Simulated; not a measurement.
## Single-point calculation, with input and output: SnO$_{2}$ (part 2 of 2)

The same run, continued: SnO$_{2}$ (Cmmm, 6 atoms in the cell); DFT, HSE06, plane waves, PAW, no spin polarisation; cutoff 420 eV, 4×4×4 k-mesh, fixed occupations. The structure derives from an entry of the Crystallography Open Database. The geometry comes from this level: r2SCAN (a point of a series of strains). It belongs to a series of runs on one base structure; here: shear_xy strain +4.7%.

Geometry of the input (Å; fractional positions):
```
4.7605  0.1116  0.0000
0.1116  4.7605  0.0000
0.0000  0.0000  3.2002
Sn 0.0000  0.0000  0.0000
Sn 0.5000  0.5000  0.5000
O  0.3055  0.3055  0.0000
O  0.1933  0.8067  0.5000
O  0.6945  0.6945  0.0000
O  0.8067  0.1933  0.5000
```

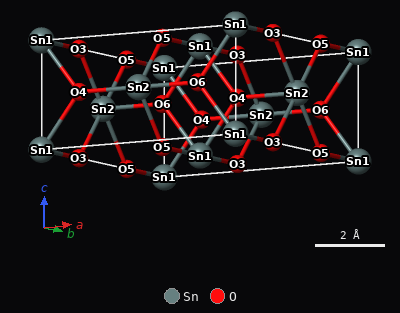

The structure (ball-and-stick view of the cell 2 times as large as that of the calculation, set on its symmetry axes, seen at an oblique angle; atoms are numbered from 1 in the order of the input).

**Output, continued**
```
  k-point 0: bands = ["-14.5958", "-13.6338", "-13.4966", "-13.3605", "-13.2539", "-13.2370", "-13.2193", "-13.1333", "-13.0324", "-12.9784", "-12.2445", "-10.7647", "-10.1456", "-8.5050", "-0.2996", "3.8534", "3.9379", "4.0144", "4.7220", "6.2310", "6.2653", "6.7187", "7.1889", "7.1995", "7.4296", "7.9902", "10.8328", "15.9955", "16.1005", "16.2712", "20.2898"]
  k-point 1: bands = ["-14.2964", "-14.0564", "-13.6786", "-13.4443", "-13.3333", "-13.2383", "-13.1991", "-13.1178", "-13.0354", "-13.0272", "-11.8805", "-9.8498", "-9.3815", "-9.0192", "-0.2431", "3.2237", "4.0338", "4.3800", "4.4581", "5.0584", "5.1425", "5.5126", "5.6800", "7.0590", "7.3840", "7.4708", "13.5080", "17.0043", "18.2396", "18.4531", "18.7347"]
  k-point 2: bands = ["-14.4540", "-14.0208", "-13.8349", "-13.6729", "-13.2500", "-13.2224", "-13.1649", "-13.0845", "-13.0223", "-12.9704", "-10.6987", "-10.3043", "-9.0567", "-8.6924", "0.7073", "0.7286", "3.4810", "4.1052", "4.2168", "4.4567", "5.3513", "5.6964", "6.1021", "6.3110", "6.4062", "7.0168", "16.1546", "16.2064", "19.5389", "19.8656", "20.5636"]
  k-point 20: bands = ["-14.4672", "-14.0375", "-13.8474", "-13.6926", "-13.2528", "-13.2162", "-13.1576", "-13.0871", "-13.0161", "-12.9652", "-10.5502", "-10.0933", "-9.1197", "-8.7934", "-0.2050", "-0.0325", "2.7610", "3.0485", "5.4053", "5.7565", "5.7952", "5.7958", "6.8227", "6.9887", "7.1206", "7.3808", "14.5634", "14.8150", "18.5573", "18.9981", "21.0882"]
```

**File bands.tsv**
```
# k_distance	band_0	band_1	band_2	band_3	band_4	band_5	band_6	band_7	band_8	band_9	band_10	band_11	band_12	band_13	band_14	band_15	band_16	band_17	band_18	band_19	band_20	band_21	band_22	band_23	band_24	band_25	band_26	band_27	band_28	band_29	band_30
# fermi_ev = 7.990184
# lock_threshold_ev = 1e-6
# [0, 0, 0] at k_distance = 0.000000
# [0, 0.5, 0] at k_distance = 0.660474
# [0.5, 0.5, 0] at k_distance = 1.320949
# [0, 0, 0.5] at k_distance = 2.660832
# [0, 0.5, 0.5] at k_distance = 3.321307
# [0.5, 0.5, 0.5] at k_distance = 3.981781
# levels_relative_to = fermi_ev
# free_energy_ev = -14325.431447
# largest_residual_norms_ev = 1.913e-4 1.784e-4 1.698e-4 1.880e-4 2.084e-4 2.676e-4 1.464e-4 2.278e-4 2.508e-4 1.612e-4 2.565e-4 2.884e-4 2.684e-4 2.704e-4 6.008e-4 6.499e-4 1.592e-3 1.731e-3 1.446e-3 1.131e-3 1.459e-3 1.230e-3 1.471e-3 1.770e-3 2.034e-3 1.656e-3 1.048e-3 1.324e-3 1.979e-3 2.160e-3 1.724e-3
0.000000	-22.585999	-21.623947	-21.486823	-21.350645	-21.244038	-21.227172	-21.209471	-21.123502	-21.022552	-20.968606	-20.234653	-18.754861	-18.135820	-16.495178	-8.289748	-4.136831	-4.052320	-3.975825	-3.268141	-1.759234	-1.724919	-1.271467	-0.801320	-0.790680	-0.560619	0.000000	2.842633	8.005286	8.110350	8.280972	12.299645
0.660474	-22.255241	-22.064353	-21.480308	-21.404810	-21.231110	-21.227781	-21.213115	-21.138712	-21.028931	-20.976788	-19.557682	-19.494630	-17.306050	-17.229373	-6.751780	-6.514297	-3.318532	-3.116255	-2.744239	-2.728580	-2.110064	-1.776015	-1.117281	-0.786025	-0.567818	-0.557236	6.036337	6.332333	8.853574	9.065268	12.883765
1.320949	-22.460877	-22.037640	-21.488275	-21.393561	-21.231931	-21.227035	-21.189338	-21.120230	-21.023984	-20.968414	-18.854614	-18.524327	-18.285849	-18.172225	-5.804789	-5.140727	-3.930506	-3.887859	-3.312721	-2.491304	-1.951976	-1.876705	-1.337908	-1.242481	-0.891730	-0.675745	6.538669	6.839884	9.342124	9.405496	12.771771
2.660832	-22.444169	-22.010972	-21.825103	-21.663087	-21.240230	-21.212627	-21.155123	-21.074649	-21.012462	-20.960577	-18.688866	-18.294500	-17.046849	-16.682559	-7.282842	-7.261596	-4.509153	-3.884987	-3.773426	-3.533468	-2.638874	-2.293769	-1.888101	-1.679179	-1.583985	-0.973390	8.164378	8.216210	11.548746	11.875372	12.573371
3.321307	-22.675523	-22.206720	-21.396124	-21.359816	-21.239584	-21.210365	-21.153323	-21.057797	-21.007108	-20.952412	-19.230722	-18.494557	-16.695048	-16.530269	-7.179990	-6.695734	-5.820820	-5.523895	-4.161504	-4.087140	-1.994517	-1.495664	-1.284341	-0.962732	-0.519772	-0.480517	8.403517	8.570255	9.560430	10.317498	13.068987
3.981781	-22.457401	-22.027697	-21.837589	-21.682774	-21.242946	-21.206363	-21.147834	-21.077310	-21.006279	-20.955396	-18.540383	-18.083471	-17.109844	-16.783578	-8.195193	-8.022663	-5.229144	-4.941675	-2.584917	-2.233702	-2.194953	-2.194425	-1.167525	-1.001439	-0.869591	-0.609421	6.573220	6.824859	10.567083	11.007939	13.098030
```

**File rho_z.tsv**
```
# z_ang	rho[e/angstrom^3]
# format = dft-planar-average/11
# lattice	4.760494891	0.111633605	0.000000000
# lattice	0.111633605	4.760494891	0.000000000
# lattice	0.000000000	0.000000000	3.200162821
# sites	6
# site	50	0.000000000	0.000000000	0.000000000
# site	50	2.436064248	2.436064248	1.600081411
# site	8	1.488334158	1.488334158	0.000000000
# site	8	1.010250624	3.861877872	1.600081411
# site	8	3.383794338	3.383794338	0.000000000
# site	8	3.861877872	1.010250624	1.600081411
0.000000	1.193070e0
0.133340	1.115736e0
0.266680	9.177825e-1
0.400020	6.789832e-1
0.533360	4.783542e-1
0.666701	3.569813e-1
0.800041	3.181445e-1
0.933381	3.571994e-1
1.066721	4.784381e-1
1.200061	6.787085e-1
1.333401	9.177067e-1
1.466741	1.116837e0
1.600081	1.194969e0
1.733422	1.116837e0
1.866762	9.177067e-1
2.000102	6.787085e-1
2.133442	4.784381e-1
2.266782	3.571994e-1
2.400122	3.181445e-1
2.533462	3.569813e-1
2.666802	4.783542e-1
2.800142	6.789832e-1
2.933483	9.177825e-1
3.066823	1.115736e0
```

**File v_z.tsv**
```
# z_ang	v_es[eV]	v_tot[eV]
# format = dft-planar-average/11
# xc	hse06
# density_cutoff_ev	1680
# datasets	Sn=:simpson_from_first_knot:soft:fock:shift=0	O=:simpson_from_first_knot:soft:fock:shift=0
# lattice	4.760494891	0.111633605	0.000000000
# lattice	0.111633605	4.760494891	0.000000000
# lattice	0.000000000	0.000000000	3.200162821
# sites	6
# site	50	0.000000000	0.000000000	0.000000000
# site	50	2.436064248	2.436064248	1.600081411
# site	8	1.488334158	1.488334158	0.000000000
# site	8	1.010250624	3.861877872	1.600081411
# site	8	3.383794338	3.383794338	0.000000000
# site	8	3.861877872	1.010250624	1.600081411
0.000000	6.455286e0	-3.736360e0
0.133340	6.555959e0	-3.504802e0
0.266680	6.871048e0	-2.845817e0
0.400020	7.364118e0	-1.891634e0
0.533360	8.060676e0	-6.931567e-1
0.666701	8.698558e0	3.738434e-1
0.800041	8.882672e0	7.381432e-1
0.933381	8.704934e0	4.026717e-1
1.066721	8.072828e0	-6.335409e-1
1.200061	7.381848e0	-1.798347e0
1.333401	6.895087e0	-2.718405e0
1.466741	6.586257e0	-3.366043e0
1.600081	6.488401e0	-3.601748e0
1.733422	6.586257e0	-3.366043e0
1.866762	6.895087e0	-2.718405e0
2.000102	7.381848e0	-1.798347e0
2.133442	8.072828e0	-6.335409e-1
2.266782	8.704934e0	4.026717e-1
2.400122	8.882672e0	7.381432e-1
2.533462	8.698558e0	3.738434e-1
2.666802	8.060676e0	-6.931567e-1
2.800142	7.364118e0	-1.891634e0
2.933483	6.871048e0	-2.845817e0
3.066823	6.555959e0	-3.504802e0
```

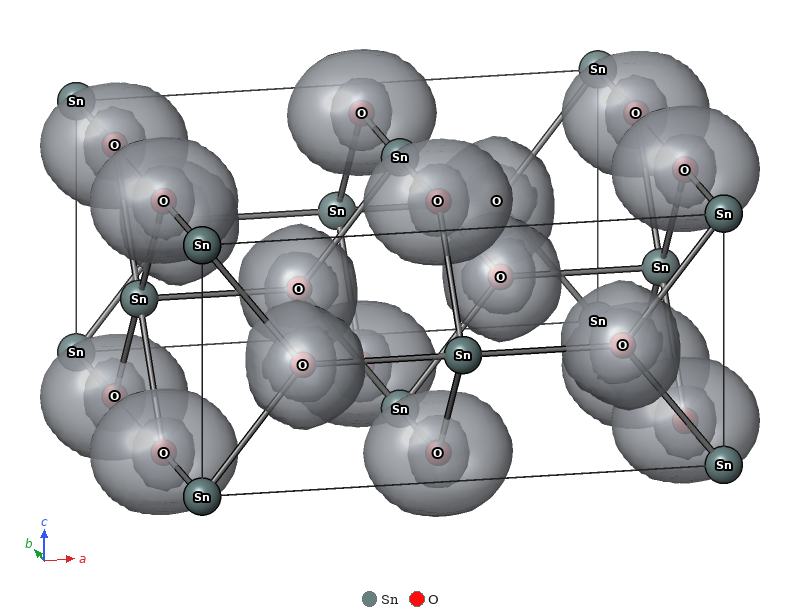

Isosurface of the ELF at 0.75 (grey), seen slightly off an axis. Core shells and regions of very low density are left out. Sticks mark near contacts. The outline is the cell set on symmetry axes. Profiles from the grid: Sn–O (2.02 Å): the ELF is about 0.25 at the midpoint. Sn–O (2.09 Å): the ELF is about 0.25 at the midpoint. In a PAW calculation such maps are meaningful between the atoms, not at the nuclei.

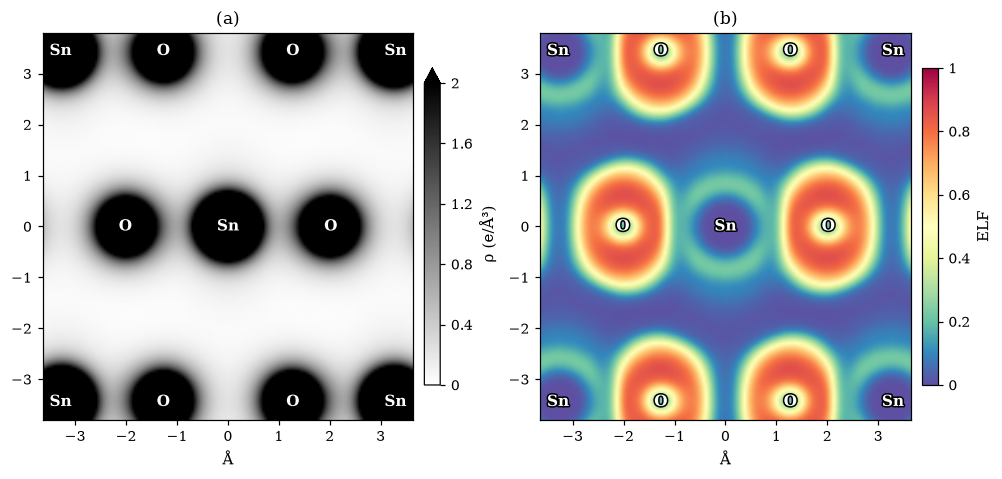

(a) valence charge density (pseudo); (b) electron localisation function on the (001) plane of the conventional cell. The section cuts through Sn and O sites. Sn–O (2.02 Å): ρ at the midpoint is about 0.72 e/Å³; the ELF is about 0.25 at the midpoint. Away from the nuclei the density in this plane falls to 0.03 e/Å³ at its lowest.

Timing: the HSE06 single point behind this (6 atoms in its input) took 77 s of wall time on 4 threads of Intel Xeon Platinum 8259CL (Skylake/Cascade Lake), with a peak memory of 1.5 GiB. Launch command: `dft run input.yaml --threads 4 --pin off --max-ram 4608MiB --backend cpu --events-out ev --progress --plain --runs-dir out`. The host was shared, so the time is rough. The program was a development build.
